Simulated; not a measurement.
# Calculations on Li17Br15

## 1. Relaxation

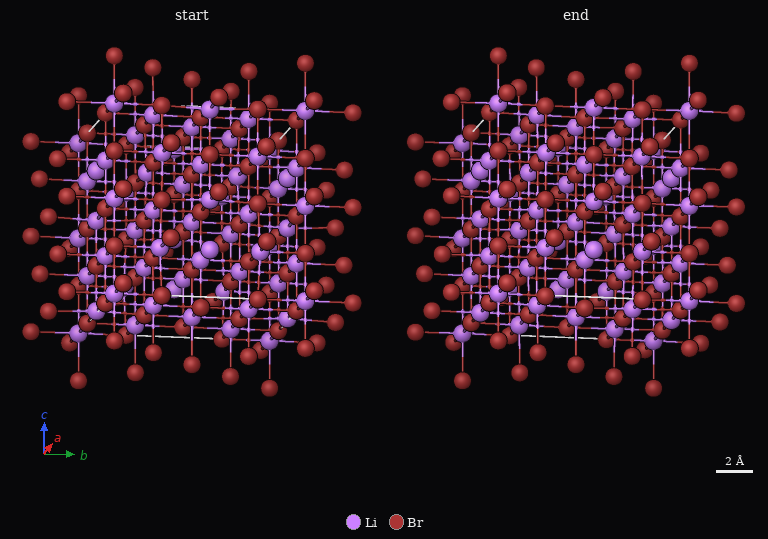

The structure of a defect cell of composition Li17Br15 (cell charge −1) before (left) and after (right) a relaxation, at one scale.

The picture is a ball-and-stick view of the conventional cell (2 times the calculation's cell), seen from a free direction. Lengths and directions refer to the drawn axes.

Case: Li on a Br site (b), charge -1, atoms relaxed at the host's cell.

The calculation used an electronic-structure code, DFT PBE, scalar-relativistic, plane waves, PAW. Settings: plane-wave cutoff 420 eV; k-point mesh 2 × 2 × 2; occupations gaussian; smearing width 0.01 eV; mesh shifted by (0.5, 0.5, 0.5); collinear spin; atoms relaxed in a fixed cell; force threshold 0.025 eV/Å; at most 45 steps.

Question: Summarise the run.

Answer: The largest moves, 0.10 Å, are those of Li atoms. By element the largest moves are Li 0.10 Å, Br 0.04 Å. The lattice vectors keep their values. Near-neighbour distances that change, for instance: Br–Li 2.614 → 2.716 Å, Br–Li 2.741 → 2.713 Å, Br–Li 2.771 → 2.796 Å. Bond angles that change, for instance: Li–Br–Li 95.2° → 89.9°, Br–Li–Br 174.8° → 179.9°, Br–Li–Br 92.6° → 89.9°. After 2 geometry steps the energy has fallen by 0.102 eV per cell of the calculation. The largest force component goes from 0.2 to 0.025 eV/Å.

Limits of the set-up: the cell is charged, on a uniform background, and energies carry no finite-size correction.

## 2. Relaxation

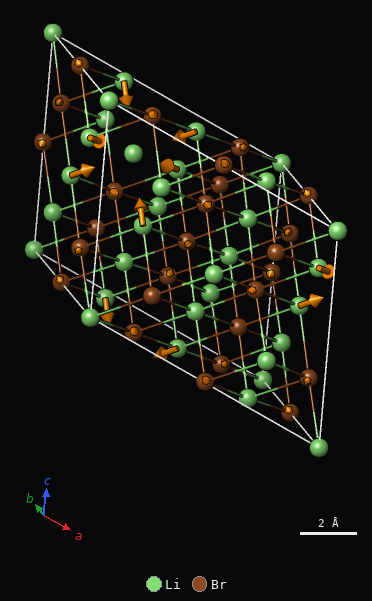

This is a relaxation of a defect cell of composition Li17Br15 (cell charge −2). The starting structure is drawn; orange arrows show the displacements, 10 times their true length.

The picture is a ball-and-stick view of the cell of the calculation, seen slightly off an axis.

Case: Li on a Br site (b), charge -2, atoms relaxed at the host's cell.

Theory: DFT PBE, scalar-relativistic, plane waves, PAW. Set-up: plane-wave cutoff 420 eV; k-point mesh 2 × 2 × 2; occupations gaussian; smearing width 0.01 eV; mesh shifted by (0.5, 0.5, 0.5); no spin polarisation; atoms relaxed in a fixed cell; force threshold 0.025 eV/Å; at most 45 steps.

**Atoms of which element are displaced furthest, and by how much?**

Lithium: up to 0.11 Å, against 0.03 Å for bromine.

**What did the optimiser do to the structure, and how much energy did it gain?**

Over 2 geometry steps the energy falls by 76.4 meV per cell of the calculation. Largest force component: 0.17 eV/Å at the start, 0.0025 eV/Å at the end. The largest moves, 0.11 Å, are those of Li atoms. By element the largest moves are Li 0.11 Å, Br 0.03 Å. The cell doesn't change. Near-neighbour distances that change, for instance: Br–Li 2.716 → 2.830 Å, Br–Li 2.796 → 2.822 Å, Br–Li 2.713 → 2.691 Å. Bond angles that change, for instance: Br–Li–Br 179.9° → 174.3°, Li–Br–Li 89.9° → 84.3°, Li–Br–Li 179.1° → 175.8°. The run took 13 s on 4 threads of Arm Neoverse V1, on a shared host, peak memory 1.2 GiB.

Limits of the set-up: the cell is charged, on a uniform background, and energies carry no finite-size correction.

## 3. Defect

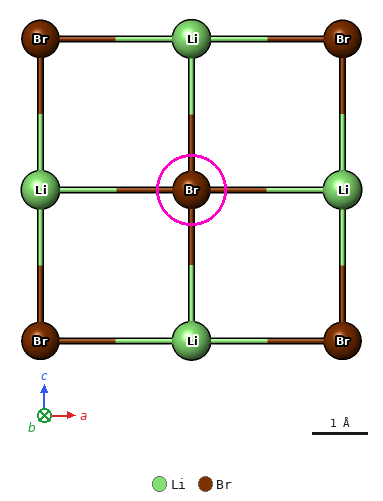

Perfect LiBr. A ball-and-stick model of the atoms within 4.6 Å of one point, in a slice 3.4 Å thick across the line of sight, seen along the b axis.

The calculation used DFT PBE, scalar-relativistic, plane waves, PAW. (plane-wave cutoff 420 eV; k-point mesh 2 × 2 × 2; occupations gaussian; smearing width 0.01 eV; mesh shifted by (0.5, 0.5, 0.5); no spin polarisation) The cell is small and the k-mesh coarse, so the numbers are rough. The axes drawn are those of the host's conventional cell.

A bromine atom is replaced by lithium at the ringed place, in charge state 0. The supercell has 32 sites, and the atoms are relaxed at the host's cell.

**Predict the relaxed surroundings of the defect.**

In the host the Br atom has 6 Li at 2.75 Å; the Li atom ends with 6 Li at 2.89 Å. Of the host's atoms, a lithium atom moves furthest from its site, by 0.14 Å. Relaxing the atoms from the host's sites lowers the energy by 0.12 eV. At a tolerance of 0.02 Å the relaxed supercell has space group Im-3m.

The relaxed defect, seen from the same direction:

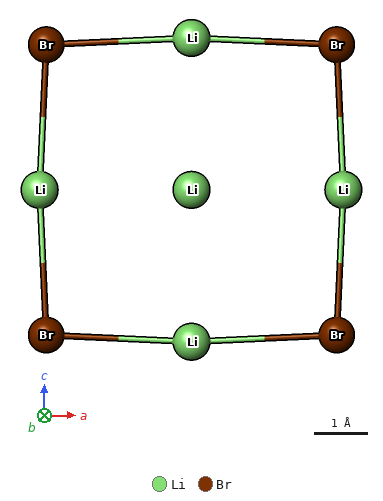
